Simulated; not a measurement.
## Electronic structure of YSe (interface cell) in real space

```yaml
crystal:
  lattice:
    - [4.07968, 0.00000, 0.00000]
    - [-2.03984, 3.53310, 0.00000]
    - [0.00000, 0.00000, 40.38082]
  atoms:
    - { symbol: Se, position: [0.00000, 0.00000, 0.00000] }
    - { symbol: Y, position: [0.00000, 0.00000, 0.12457] }
    - { symbol: Y, position: [0.66667, 0.33333, 0.04521] }
    - { symbol: Se, position: [0.33333, 0.66667, 0.08472] }
    - { symbol: Y, position: [0.33333, 0.66667, 0.20976] }
    - { symbol: Se, position: [0.66667, 0.33333, 0.16733] }
    - { symbol: Se, position: [0.00000, 0.00000, 0.25000] }
    - { symbol: Y, position: [0.00000, 0.00000, 0.37543] }
    - { symbol: Y, position: [0.66667, 0.33333, 0.29024] }
    - { symbol: Se, position: [0.33333, 0.66667, 0.33267] }
    - { symbol: Y, position: [0.33333, 0.66667, 0.45479] }
    - { symbol: Se, position: [0.66667, 0.33333, 0.41528] }
    - { symbol: Y, position: [0.00000, 0.00000, 0.87543] }
    - { symbol: Y, position: [0.66667, 0.33333, 0.95479] }
    - { symbol: Se, position: [0.33333, 0.66667, 0.91528] }
    - { symbol: Y, position: [0.33333, 0.66667, 0.79024] }
    - { symbol: Se, position: [0.66667, 0.33333, 0.83267] }
    - { symbol: Se, position: [0.00000, 0.00000, 0.75000] }
    - { symbol: Y, position: [0.00000, 0.00000, 0.62457] }
    - { symbol: Y, position: [0.66667, 0.33333, 0.70976] }
    - { symbol: Se, position: [0.33333, 0.66667, 0.66733] }
    - { symbol: Y, position: [0.33333, 0.66667, 0.54521] }
    - { symbol: Se, position: [0.66667, 0.33333, 0.58472] }
    - { symbol: Se, position: [0.00000, 0.00000, 0.50000] }
```

These are results of DFT PBE, scalar-relativistic, plane waves, PAW, not measurements.

The density is the valence pseudo-density of a PAW calculation; it isn't the true density close to the nuclei.

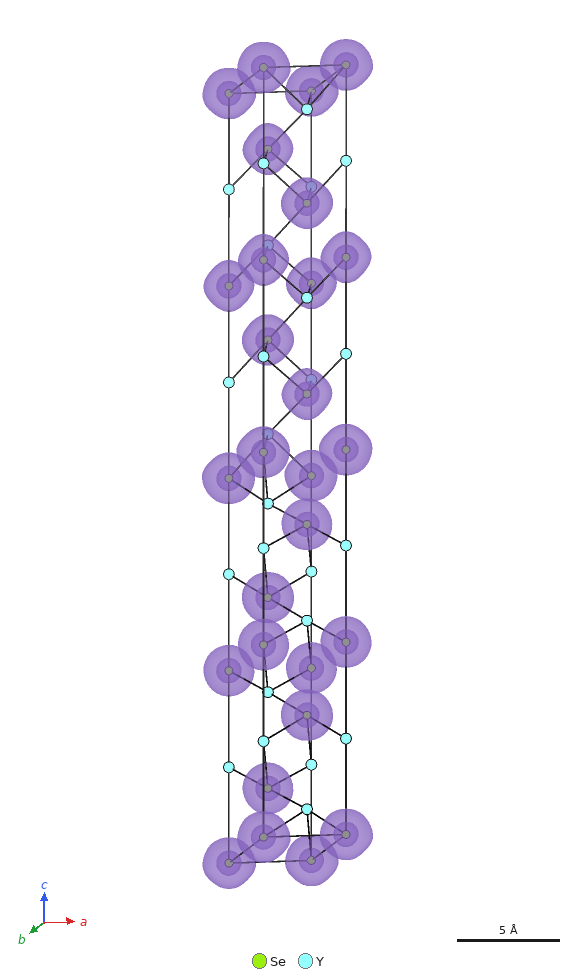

Figure 1. Isosurface of the electron localisation function at 0.7 (purple), seen at an oblique angle. Only the valence region is drawn (cores and ρ < 0.01 e/Å³ removed). Sticks mark near contacts.

> What do the ELF domains correspond to?

At this value the surface marks out twelve regions wrapped around Se (the valence shell of each), counted in one cell of 24 atoms. Any copies at cell faces, edges or corners count once. Along the contacts the grid gives the following. Y–Se (2.84 Å): the ELF is about 0.25 at the midpoint (no shared electron pair shows on this line). Y–Se (2.91 Å): the ELF is about 0.25 at the midpoint and 0.10 at its lowest between the atoms; no shared electron pair shows on this line.

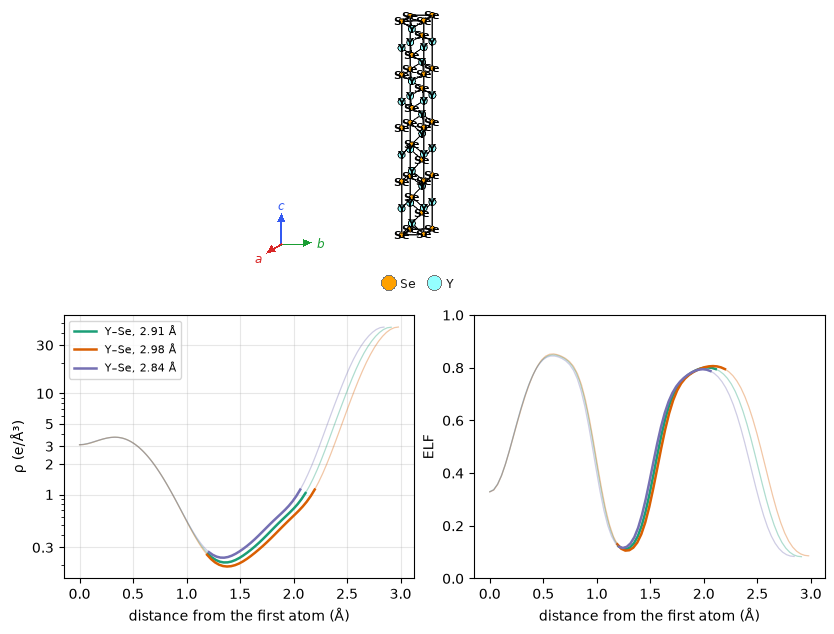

Figure 2. Valence pseudo-density and ELF along straight lines between neighbouring atoms. Thin, pale parts lie inside the atomic spheres. The structure is drawn too.

> What can be read from the curves?

Y–Se (2.91 Å): ρ is about 0.22 e/Å³ halfway; the ELF is about 0.25 at the midpoint and 0.10 at its lowest between the atoms (no shared electron pair shows on this line).
Y–Se (2.98 Å): the density is about 0.21 e/Å³ at the midpoint; the ELF is about 0.25 at the midpoint and 0.10 at its lowest between the atoms; no localised pair shows between them.
Y–Se (2.84 Å): the density is about 0.25 e/Å³ at the midpoint; the ELF is about 0.25 at the midpoint; no shared electron pair shows on this line.

> Metal or insulator at this level of theory?

It has no gap at the Fermi level in this calculation.

Cost: the PBE cell relaxation behind this (24 atoms in its input) needed 6.7 min of wall time on 2 threads of Intel Xeon Platinum 8375C (Ice Lake), with a peak memory of 2 GiB. Command: `dft run input.yaml --threads 2 --pin off --max-ram 5120MiB --backend cpu --events-out ev --progress --plain --runs-dir out`. The host was shared with other jobs. The program was a development build.
